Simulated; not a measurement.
System: Ti2O.

The calculation's input:

```
crystal:
  lattice:
    - [2.9242561356, 0.0, 0.0]
    - [-1.4621280678, 2.5324801006, 0.0]
    - [0.0, 0.0, 10.0559169583]
  atoms:
    - { symbol: Ti, position: [0.6666666667, 0.3333333333, 0.8890054731] }
    - { symbol: Ti, position: [0.3333333333, 0.6666666667, 0.3890054731] }
    - { symbol: Ti, position: [0.6666666667, 0.3333333333, 0.6109945269] }
    - { symbol: Ti, position: [0.3333333333, 0.6666666667, 0.1109945269] }
    - { symbol: O, position: [0.0, 0.0, 0.75] }
    - { symbol: O, position: [0.0, 0.0, 0.25] }
basis:
  ecutwfc: 420
kpoints:
  mp_grid: { grid: [12, 12, 4] }
hamiltonian:
  xc: pbe
scf:
  occupations: { method: gaussian, width: 0.1 }
output:
  forces: true
  stress: true
  eigenvalues: true
  write_density: true
  write_potential: true
  elf: true
  volumetric_format: npy
relax:
  adjacent_minimum: "off"
  f_tol: 0.01
  max_steps: 60
  cell: { stress_tol: 0.1 }
```

Command:

```sh
dft run input.yaml --threads 1 --pin off --max-ram 2560MiB --backend cpu --events-out ev --progress --plain --runs-dir out
```

Below, planes, directions and counts refer to the conventional cell (a = 2.92 Å, b = 2.92 Å, c = 10.06 Å, α = 90.00°, β = 90.00°, γ = 120.00°).

The fields are those of the relaxed geometry.

Space group P6₃/mmc; a cell that goes back to a database of computed crystals (as listed there, or changed since), not necessarily the ambient phase; computed without spin polarisation.

All numbers below come from an electronic-structure code, DFT PBE, scalar-relativistic, plane waves, PAW.

### Predict the valence pseudo-density and electron localisation function between the atoms.

Ti–Ti (2.92 Å): ρ is about 0.19 e/Å³ halfway; the ELF is about 0.20 at the midpoint: no localised pair shows between them.
The ELF has a maximum of about 0.85 in the space between the atoms, 1.7 Å from four Ti atoms, on no atom or two-centre bond.

### Does the calculation give a band gap?

It has no gap at the Fermi level in this calculation; for some compounds with open d or f shells that is a failure of the functional, or of the magnetic order tried, and not a property.

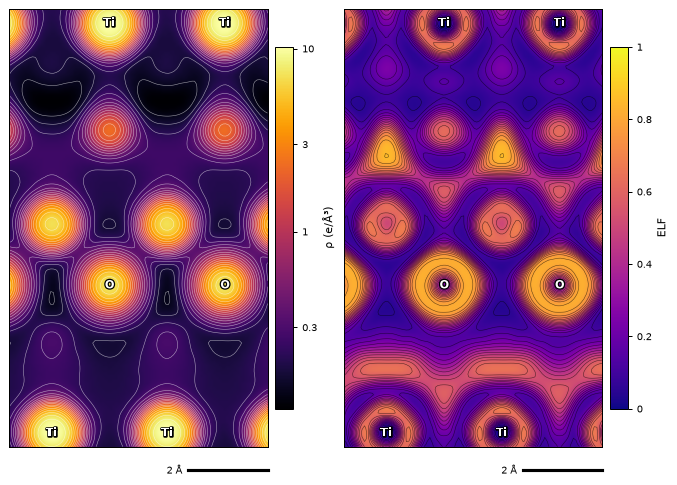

Computed valence pseudo-density and electron localisation function on the (101̄) plane of the conventional cell, in this order. Atoms just off the plane (Ti, 0.4 Å away) can leave unmarked features too.

In a PAW calculation such maps are meaningful between the atoms, not at the nuclei.

The PBE cell relaxation behind this (6 atoms in its input) needed 33 s of wall time on one thread of Arm Neoverse V2, with a peak memory of 0.42 GiB. The host was shared with other jobs. The program was a development build.
